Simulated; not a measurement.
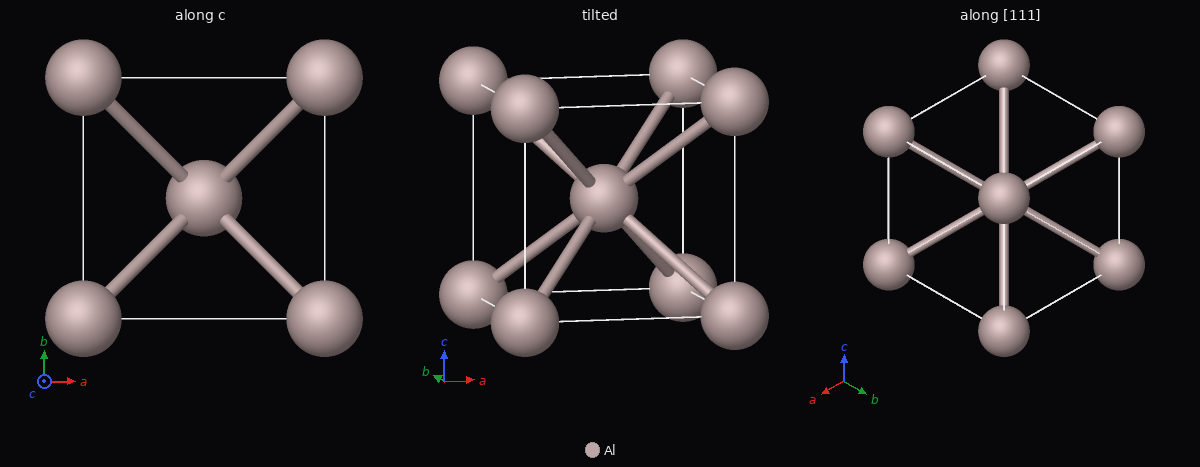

Ball-and-stick representation of a periodic structure, projected along the c axis, slightly off an axis and along [111]. The parallelepiped is the conventional unit cell.

The box has a = 3.368 Å, b = 3.368 Å, c = 3.368 Å, α = 90.00°, β = 90.00°, γ = 90.00°.

Counted as bonded: Al–Al up to 2.95 Å (cut-off distances).

Question: What is the number of atoms per cell?

Answer: 2 (aluminium), counting shared atoms by their share.

Question: What kind of lattice is this?

Answer: Body-centred cubic.

Question: Name the space group.

Answer: Im-3m (No. 229), with Al on 2a.

Starting structure: a structure listed in the Materials Project, with elements exchanged, so it need not be a known form of the compound. The cell was then strained or its atoms displaced on purpose. It was the input of a calculation with the program.

At this level of theory the cell isn't at rest (stretched, at -6 GPa), so its distances can differ from those at equilibrium, the more so the softer the solid.

Timing: the PBE single point behind this took 1.7 s of wall time on one thread (processor not recorded). Launch command: `dft run input.yaml --threads 1 --pin off --max-ram 1331MiB --backend cpu --events-out ev --progress --plain --runs-dir out`. The program was a development build.
